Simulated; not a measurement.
Input structure:

```xyz
12
Lattice="4.1515 0.0000 0.0000 0.0000 4.1515 0.0000 0.0000 0.0000 14.9271" Properties=species:S:1:pos:R:3 pbc="T T T"
As    0.0000    0.0000   12.4022
As    0.0000    2.0758    1.2069
Eu    0.0000    0.0000    3.7277
Eu    2.0758    0.0000   14.9230
Pt    0.0000    2.0758   13.6806
Pt    2.0758    2.0758    2.4853
As    2.0758    2.0758    4.9387
As    2.0758    0.0000    8.6705
Eu    2.0758    2.0758   11.1912
Eu    0.0000    2.0758    7.4594
Pt    2.0758    0.0000    6.2170
Pt    0.0000    0.0000    9.9488
```

**What would you see if this were drawn?**

The material is EuAsPt. The symmetry is that of I4_1md (No. 109), on a body-centred tetragonal lattice. Counting shared atoms by their share gives 4 Eu, 4 As, 4 Pt, or 12 atoms. Each As atom has six Eu and three Pt (3.18 to 3.27 Å to Eu, 2.44 to 2.45 Å to Pt) around it. The neighbours of Eu are six As and six Pt (3.18 to 3.27 Å to As, 3.19 to 3.24 Å to Pt). Pt is coordinated by six Eu and three As (3.19 to 3.24 Å to Eu, 2.44 to 2.45 Å to As). The bonds build a three-dimensional framework.

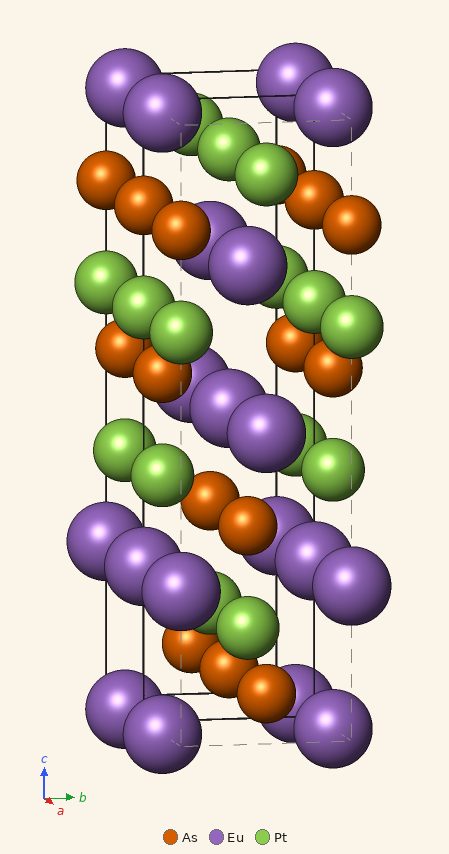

Crystal structure, spheres-only style, seen slightly off an axis. The solid frame is a single conventional unit cell within a 2×1×1 block. Colours: europium purple, arsenic orange, platinum green.

Source of the structure: a structure listed in the Materials Project. The geometry was optimised with the program, DFT PBEsol, scalar-relativistic, plane waves, PAW.

The PBEsol cell relaxation behind this (6 atoms in its input) took 13 min of wall time on 4 threads of Intel Xeon at 2.5 GHz (Skylake/Cascade Lake), with a peak memory of 1.6 GiB. Command: `dft run input.yaml --threads 4 --pin off --max-ram 7168MiB --backend cpu --events-out ev --progress --plain --runs-dir out`. The host was shared with other jobs. The program was a development build.
